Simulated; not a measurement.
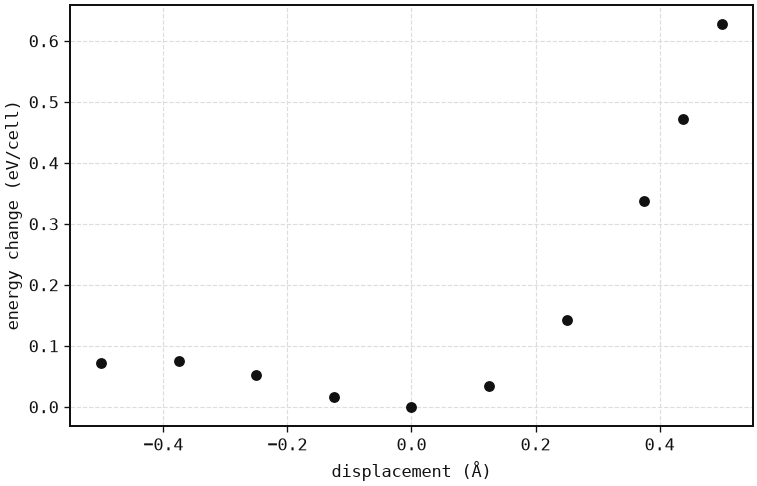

The plot gives the computed energy change against displacement for CsGeI₃, space group R3m (No. 160).

The given structure:
```yaml
crystal:
  lattice:
    - [4.17910, 2.41280, 3.53660]
    - [-4.17910, 2.41280, 3.53660]
    - [0.00000, -4.82561, 3.53660]
  atoms:
    - { symbol: Cs, position: [0.01000, 0.01000, 0.01000] }
    - { symbol: Ge, position: [0.53943, 0.53943, 0.53943] }
    - { symbol: I, position: [0.50693, 0.99874, 0.50693] }
    - { symbol: I, position: [0.50693, 0.50693, 0.99874] }
    - { symbol: I, position: [0.99874, 0.50693, 0.50693] }
```

Computed with an electronic-structure code: all atoms of one element of a crystal moved along a line, all else fixed, by plane-wave density functional theory with PAW datasets, free energies less that of the undisturbed cell, pressure positive in compression; scalar-relativistic. Level: LDA, no spin polarisation.

- wave cutoff: 420 eV
- k mesh: 6×6×6
- occupations: Gaussian
- smearing width: 0.05 eV
- k shift: (0, 0, 0) (mesh steps)
- start: as given
- moved element: Ge
- direction: (0, 0, 1) (Cartesian unit vector)

From this curve and the settings, what does the calculation give for the force along the direction (sum over moved atoms), pressure and gap on the k mesh at the same points?

The force along the direction (sum over moved atoms) goes from −0.15 eV/Å at displacement −0.5000 Å to −2.69 eV/Å at 0.5000 Å, not monotonically, with a high of 0.27 eV/Å at −0.2500 Å, and changes sign near −0.42 Å and −0.01 Å. The pressure rises from −2.172 GPa at displacement −0.5000 Å to 1.322 GPa at 0.5000 Å, and changes sign near 0.29 Å. The gap on the k mesh stays open and runs from 0.685 eV at displacement −0.5000 Å to 1.107 eV at 0.5000 Å, with its least value, 0.629 eV, at −0.3750 Å.

```
displacement (Å)  force along the direction (sum over moved atoms) (eV/Å)  pressure (GPa)  gap on the k mesh (eV)
         -0.5000                                                    -0.15          -2.172                   0.685
         -0.3750                                                     0.09          -2.159                   0.629
         -0.2500                                                     0.27          -2.022                   0.695
         -0.1250                                                     0.25          -1.759                   0.732
          0.0000                                                    -0.03          -1.368                   0.794
          0.1250                                                    -0.54          -0.851                   0.872
          0.2500                                                    -1.20          -0.217                   0.957
          0.3750                                                    -1.94           0.515                   1.039
          0.4375                                                    -2.32           0.911                   1.075
          0.5000                                                    -2.69           1.322                   1.107
```

Limits of the calculation: reference crystal is not relaxed.

Run times: 10 of the runs behind this (LDA single point; inputs of 5 atoms) needed 24 to 46 s of wall time each (median 26 s), on one thread of Arm Neoverse V1 or Arm Neoverse V2. Launch command: `dft run input.yaml --threads 1 --pin off --max-ram 2560MiB --backend cpu --events-out ev --progress --plain --runs-dir out`. The hosts were shared, so the times are rough. The program was a development build.
